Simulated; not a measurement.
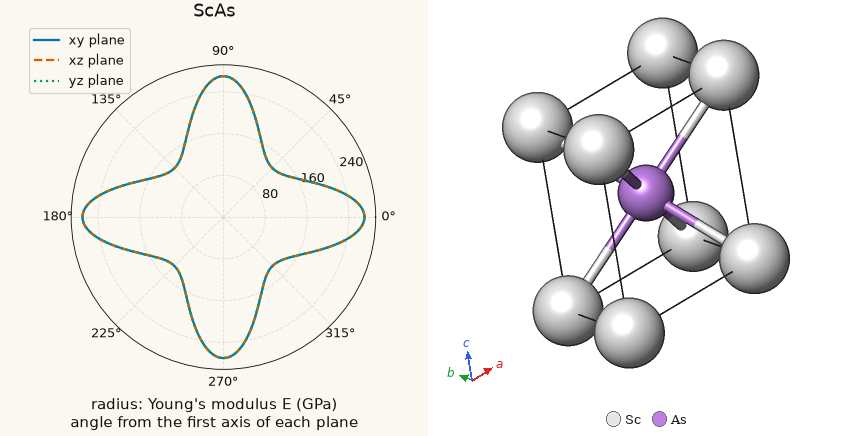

Plotted: Young's modulus as a function of direction in the xy, xz and yz planes for ScAs, space group Fm-3m (No. 225). The cell is drawn beside the plot.

Starting cell:
```
CELL_PARAMETERS angstrom
0.00000 2.63619 2.63619
2.63619 0.00000 2.63619
2.63619 2.63619 0.00000
ATOMIC_POSITIONS crystal
Sc 0.00000 0.00000 0.00000
As 0.50000 0.50000 0.50000
```

How it was computed, with an electronic-structure code: elastic stress-strain coefficients at zero temperature from small strains of the given cell, Voigt order xx yy zz yz xz xy, Cartesian axes of the cell vectors; plane waves with PAW datasets, Γ-centred k mesh. Level: LDA, no spin polarisation.

- wave cutoff: 420 eV
- k mesh: 14×14×14
- occupations: Fermi–Dirac
- smearing width: 0.15 eV
- ions: relaxed
- strain amplitude: 0.005

This calculation gives: bulk modulus 118.2 GPa, shear modulus 65.4 GPa, least Young's modulus over all directions 113.4 GPa and largest 270.1 GPa.

Now the cell is compressed by 10.9 % in volume, to 16.32 Å³/atom. Predict the effect.

The bulk modulus rises from 118.2 to 178.7 GPa (+51 %), the shear modulus rises from 65.4 to 79.2 GPa (+21 %), the least Young's modulus over all directions hardly changes (113.4 and 111.9 GPa) and the largest rises from 270.1 to 419.7 GPa (+55 %). The shift of the bulk modulus amounts to a pressure derivative K′ = −d ln K/d ln V of 3.57.

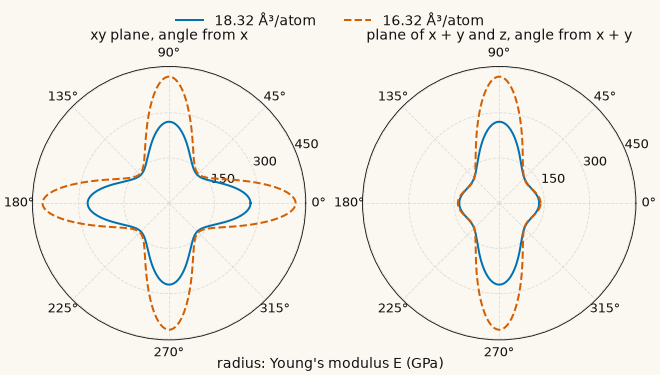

The two results together.

For both, limits of the calculation: metal sensitive to the k mesh.

Timing: of two timed runs behind this (LDA elastic-constant; inputs of 2 atoms), the shorter took 3.3 min of wall time and the longer 3.7 min, on one thread (processor not recorded). Launch command: `dft run input.yaml --threads 1 --pin off --max-ram 1228MiB --backend cpu --events-out ev --progress --plain --runs-dir out`. The program was a development build.
